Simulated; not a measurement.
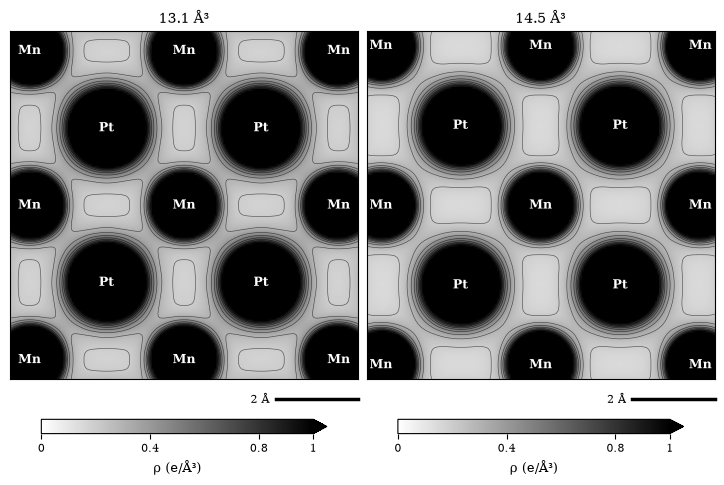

MnPt$_{3}$. The valence electron density of cells scaled evenly to different volumes (given per atom above each panel), on the (100) plane of each (indices in the axes of the cell below), at one length scale and on one colour scale.

Spin-polarised.

The calculation used DFT r2SCAN, scalar-relativistic, plane waves, PAW.

Core electrons are frozen (PAW), and the valence fields are smoothed inside the atomic spheres.

The largest cell:

```xyz
4
Lattice="3.8696 0.0000 0.0000 0.0000 3.8696 0.0000 0.0000 0.0000 3.8696" Properties=species:S:1:pos:R:3 pbc="T T T"
Mn    0.0000    0.0000    0.0000
Pt    0.0000    1.9348    1.9348
Pt    1.9348    0.0000    1.9348
Pt    1.9348    1.9348    0.0000
```

| volume (Å³/atom) | Mn–Pt contact in the plane (Å) | ρ at its midpoint (e/Å³) | pressure (GPa) | largest moment (μB) | 
| --- | --- | --- | --- | --- |
| 13.14 | 2.649 | 0.368 | 40.9 | 3.82 | 
| 14.04 | 2.708 | ? | ? | ? | 
| 14.49 | 2.736 | 0.313 | 7.4 | 4.00 | 

Estimate the missing row, and compare with the calculation.

Answer. Over the known rows ln ρ falls by 1.86 per Å of Mn–Pt distance (the line through the two), which gives 0.330 e/Å³ at 2.708 Å; the calculation gives 0.330 e/Å³. For the pressure, a straight line in volume between the neighbouring rows gives 18.6 GPa; the calculation gives 16.5, lower because pressure rises ever faster on compression. For the largest moment, a straight line in volume between the neighbouring rows gives 3.94 μB; the calculation gives 3.94.

Timing: 3 timed runs behind this (r2SCAN single point; inputs of 4 atoms) took 1.7 to 3.1 min of wall time each, on one thread of Intel Xeon Platinum 8259CL (Skylake/Cascade Lake) or Intel Xeon at 2.5 GHz (Skylake/Cascade Lake). Launch command: `dft run input.yaml --threads 1 --pin off --max-ram 2560MiB --backend cpu --events-out ev --progress --plain --runs-dir out`. The hosts were shared with other jobs. The program was a development build.
